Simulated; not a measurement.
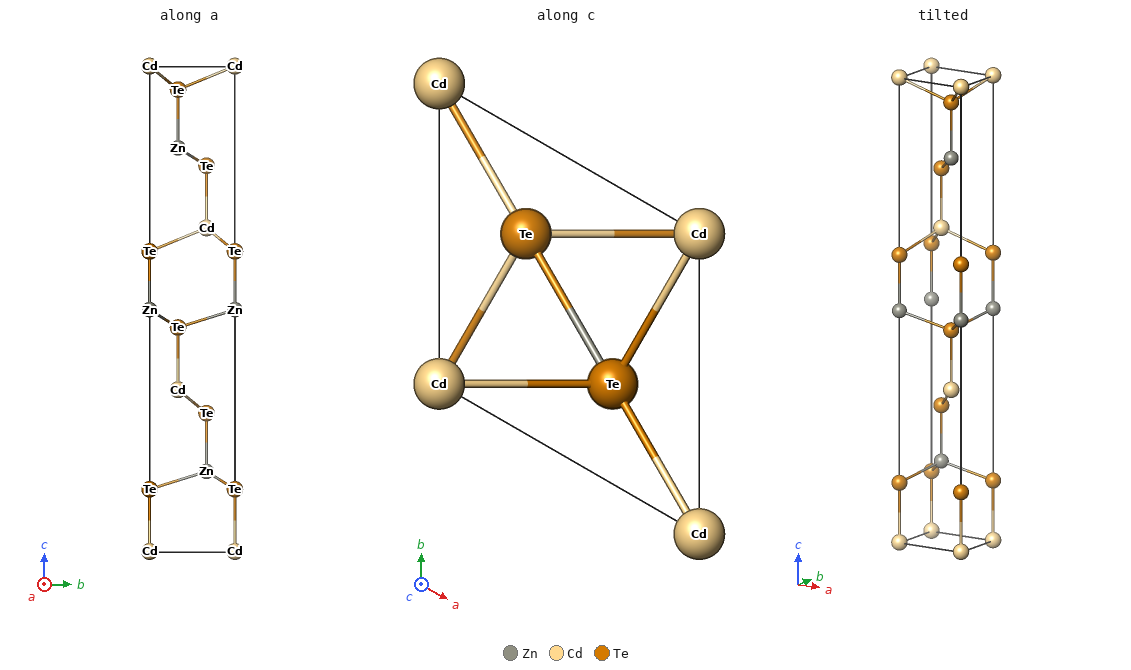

An orthographic ball-and-stick view of the structure, along the a axis, along the c axis and slightly off an axis. The parallelepiped is the conventional unit cell.

Bonds shown: Cd–Te up to 3.57 Å, Te–Zn up to 3.38 Å (cut-off distances).

**Find the formula by counting the atoms in the cell.**

ZnCdTe2. The cell holds 3 Zn, 3 Cd, 6 Te, counting shared atoms by their share.

**What are the crystal system and the lattice centring?**

Rhombohedral (trigonal R) lattice; the crystal system is trigonal.

**Which of the 230 space groups is it?**

R3m (No. 160), with Zn on 3a, Cd on 3a, Te on 3a and Te on 3a.

**What is Cd bonded to?**

Four Te in a tetrahedral arrangement.

**What are the neighbours of Zn?**

Each Zn has four Te in a tetrahedral arrangement.

**What is the topology of the bonding, in broad terms?**

The bonds build a three-dimensional framework.

Starting structure: a structure listed in the Materials Project. Earlier steps of the study may have refined or changed the cell and positions. It was set up as input for a calculation with the program.

The PBE single point behind this (12 atoms in its input) was stopped at its time limit after 69 s of wall time on 2 threads of Intel Xeon at 2.8 GHz (Skylake/Cascade Lake), with a peak memory of 1.5 GiB. The host was shared with other jobs. The program was a development build.
